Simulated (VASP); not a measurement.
## Electronic structure of CoPd in real space

The calculation's input:

```
PREC = Accurate
ENCUT = 520
EDIFF = 1E-6
ISMEAR = 0
SIGMA = 0.1
LREAL = F
LASPH = T
NELM = 150
ALGO = Normal
ISIF = 2
LWAVE = F
LCHARG = T
ISPIN = 2
MAGMOM = 3 3 0 0
LORBIT = 11
LMAXMIX = 4
GGA = PS
LELF = T
LVHAR = T
NBANDS = 31
```

Run with:

```sh
cat potpaw_PBE.64/Co/POTCAR potpaw_PBE.64/Pd/POTCAR > POTCAR
mpirun -np 1 vasp_std > vasp.out
```

Below, planes, directions and counts refer to the conventional cell (a = 2.63 Å, b = 4.32 Å, c = 4.65 Å, α = 90.00°, β = 97.52°, γ = 90.00°).

Space group P2₁/m; changed on purpose from its base cell (Ti replaced by Co, lengths x 0.932, strained and moved within the space group); not relaxed (largest force 1.3 eV/Å); spin-polarised.

These are results of Kohn-Sham DFT of a periodic cell, PBEsol, VASP PAW PBE potentials, recommended in VASP, not measurements.

The density is the valence pseudo-density of a PAW calculation; it isn't the true density close to the nuclei.

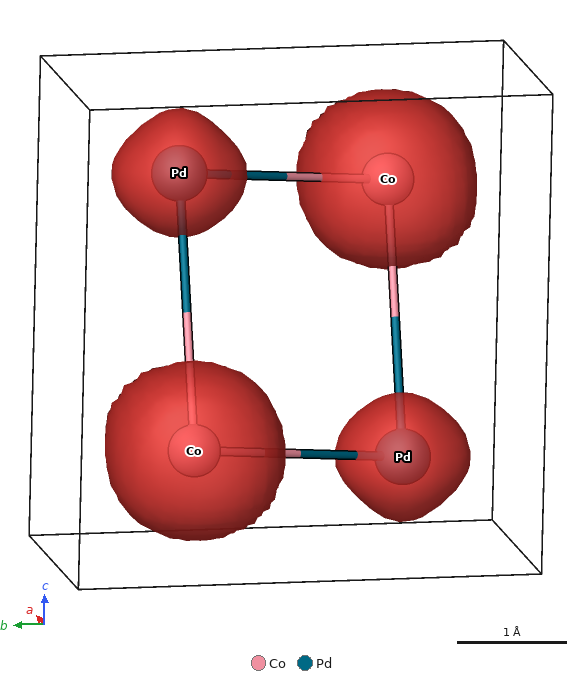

Figure 1. Isosurfaces of the magnetisation density (up minus down) at +0.15 (red) and −0.15 e/Å³ (blue), seen at an oblique angle. Sticks mark near contacts.

Describe the spin distribution.

Answer. The spin density sits on Co: +1.9 μB (×2) in one cell of 4 atoms, with smaller moments on other sites: Pd (up to +0.34 μB): parallel moments (a ferromagnetic arrangement) in this solution. The cell of the calculation (4 atoms) carries 4.6 μB of net spin moment. Only one sign reaches the isovalue.

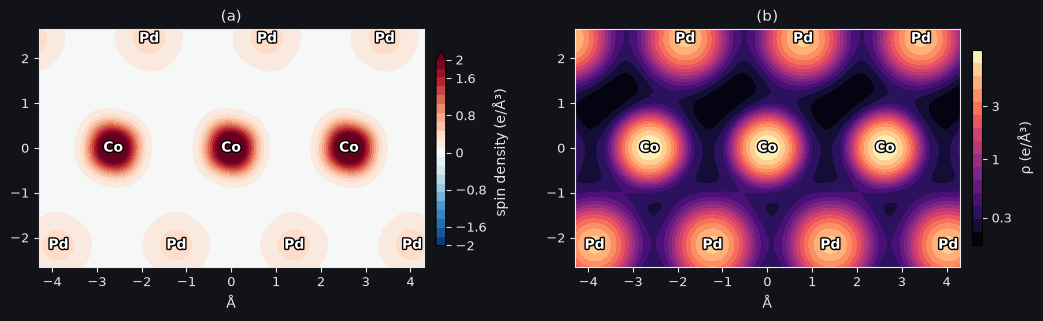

Figure 2. (a) spin density (up minus down); (b) valence pseudo-density on the (010) plane of the conventional cell.

Describe what can be read from this map.

Answer. Atoms in the plane: Co and Pd.
Co–Pd (2.49 Å): ρ is about 0.39 e/Å³ halfway.
Co–Co (2.63 Å): the density is about 0.27 e/Å³ at the midpoint.
Pd–Pd (2.63 Å): ρ at the midpoint is about 0.37 e/Å³.
Co–Pd (2.57 Å): the density is about 0.33 e/Å³ at the midpoint.
Between the atoms the lowest density in this plane is 0.17 e/Å³.

Cost: the PBEsol single point behind this (4 atoms in its input) needed 80 s (wall time) on one MPI rank of Intel Xeon 6975P-C (Granite Rapids). The host was shared with other jobs, which can slow a run.
